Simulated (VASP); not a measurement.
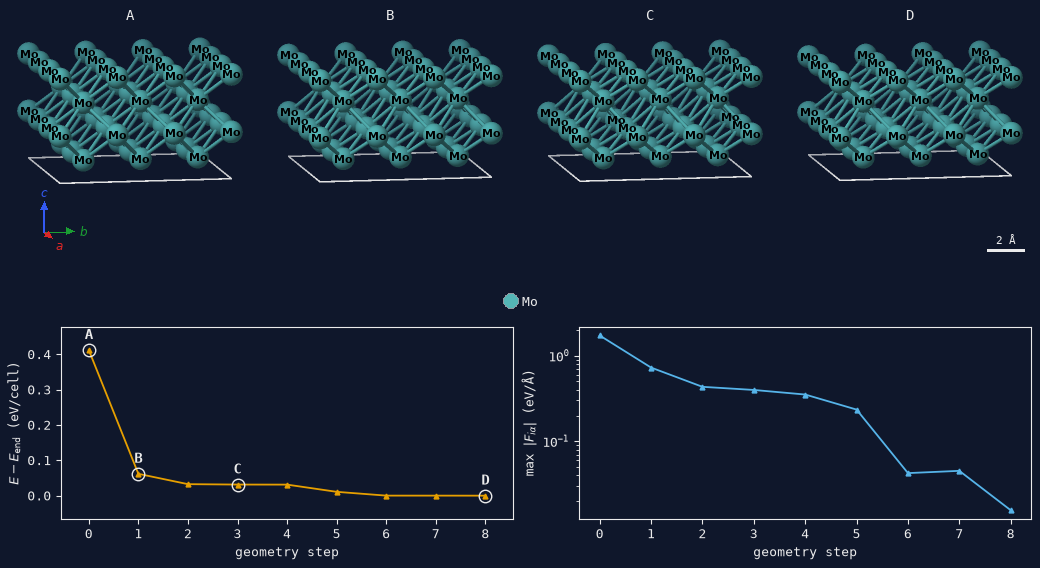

Frames of a relaxation of a slab of composition Mo, marked on the history of the run. Style: ball-and-stick. Shown: the 3 × 3 repeat of the cell, outlined in the plane, without the vacuum, slightly off an axis.

The run lets the atoms move in a fixed cell.

These are results of Kohn-Sham DFT of a periodic cell, PBE, VASP PAW PBE potentials, recommended in VASP 6.6.1, not measurements.

The input:
```
SYSTEM = Mo
PREC = Accurate
ENCUT = 520
EDIFF = 1E-6
ISMEAR = 1
SIGMA = 0.1
LREAL = .False.
LASPH = .True.
NELM = 80
ALGO = Normal
ISIF = 2
LWAVE = .False.
LCHARG = .False.
LDIPOL = .True.
IDIPOL = 3
DIPOL = 0.5 0.5 0.500
GGA = PE
IBRION = 2
NSW = 80
EDIFFG = -0.02
KPAR = 2
```

Launched with:
```bash
cat potpaw_PBE.64/Mo_sv/POTCAR > POTCAR
mpirun -np 2 vasp_std > vasp.out
```

What happens along the run?

The largest moves relative to the structure's centre, 0.16 Å, are those of Mo atoms. The lattice vectors keep their values. Near-neighbour distances that change, for instance: Mo–Mo 2.738 → 2.608 Å, Mo–Mo 3.162 → 3.071 Å, Mo–Mo 2.738 → 2.826 Å. Among the angles between lasting bonds that change: Mo–Mo–Mo 109.5° → 118.1°, Mo–Mo–Mo 70.5° → 74.6°. Over 8 geometry steps the energy falls by 0.412 eV per cell of the calculation. The largest force component goes from 1.7 to 0.016 eV/Å. From step 0 to 1: Mo atoms move most (0.08 Å), energy −0.350 eV per cell of the calculation. From step 1 to 3: Mo atoms move most (0.04 Å), energy −30.4 meV per cell of the calculation. From step 3 to 8: Mo atoms move most (0.05 Å), energy −31.4 meV per cell of the calculation.

| step | E − E(0), meV/atom | largest force component, eV/Å |
| --- | --- | --- |
| 0 | 0.00 | 1.7196 |
| 1 | -87.56 | 0.7256 |
| 2 | -94.87 | 0.4325 |
| 3 | -95.15 | 0.3975 |
| 4 | -95.19 | 0.3514 |
| 5 | -100.30 | 0.2344 |
| 6 | -102.98 | 0.0425 |
| 7 | -102.98 | 0.0452 |
| 8 | -103.01 | 0.0157 |

The PBE relaxation behind this (4 atoms in its input) took 6.1 min (wall time) on 2 MPI ranks of Intel Xeon Platinum 8488C (Sapphire Rapids). The host was shared with other jobs.
